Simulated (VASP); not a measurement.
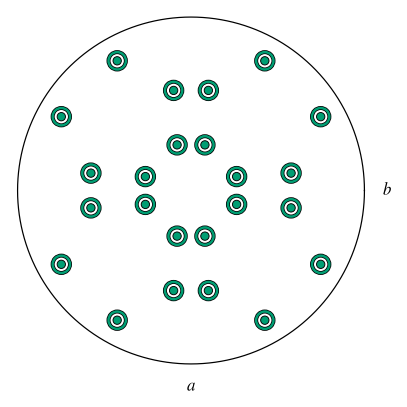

Stereographic projection: filled dots lie in the upper hemisphere, open rings in the lower. The c axis points at the viewer. The poles are all faces of one general form. Computed from the symmetry operations of a computed or model structure of composition Li2Se.

> Identify the point group and its elements.

m-3m (Oh), order 48, cubic system: three fourfold axes, four threefold axes, six twofold axes, nine mirror planes, an inversion centre.

> Can such a crystal be piezoelectric, pyroelectric or chiral?

It is centrosymmetric, so neither piezoelectric nor pyroelectric; it is not chiral.

The optB88-vdW cell relaxation behind this (3 atoms in its input) took 2.1 min (wall time) on one MPI rank of AMD EPYC 9R45 (Zen 5). Command: `mpirun -np 1 vasp_std > vasp.out`. The host was shared, so the time is rough.
